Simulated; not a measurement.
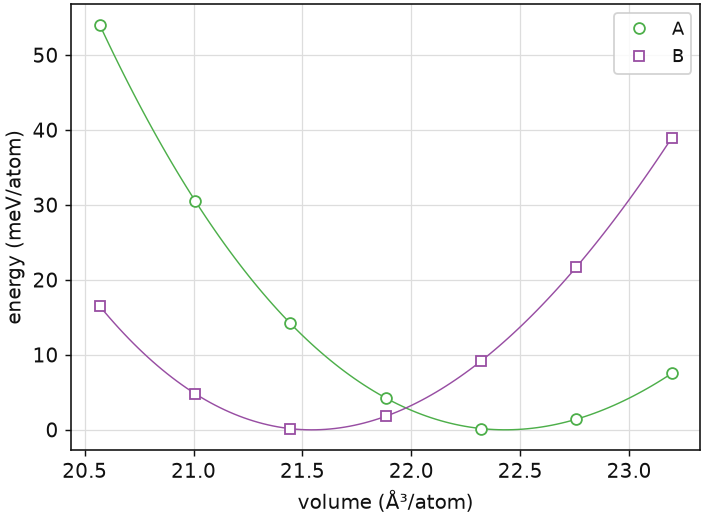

The figure compares two calculations of the energy against volume, each curve from its own zero. The first is for Hf, space group Fm-3m (No. 225).

The cell holds 1 atom.

Method: plane-wave DFT, no spin polarisation; energies at scaled volumes of the given cell, shape and fractions fixed, counted from the fit's minimum, third-order Birch-Murnaghan fit. Level: PBEsol.

```tsv
setting	value
k mesh	10×10×10
occupations	Fermi–Dirac
smearing width	0.05 eV
potentials	built-in PAW
wave cutoff	420 eV
density cutoff	1680 eV
```

In the second, the level changes from PBEsol to r2SCAN. The second calculation uses wave cutoff 500.0 eV.

Which of A and B is the second calculation, and what did the change do?

A. The equilibrium volume rises from 21.54 to 22.43 Å³/atom (+4.1 %) and the bulk modulus falls from 111 to 98 GPa (−12 %).

V0 and the bulk modulus come from third-order Birch–Murnaghan fits.

Wall times: PBEsol single point (7 runs), 1.2 to 1.6 s each; r2SCAN single point (7 runs), 2.2 to 2.8 s each; PBEsol equation of state, 9.4 s; r2SCAN equation of state, 16 s. They ran on 2 threads of Arm Neoverse N1. This isn't a like-for-like benchmark. The hosts were shared with other jobs. The program was a development build.
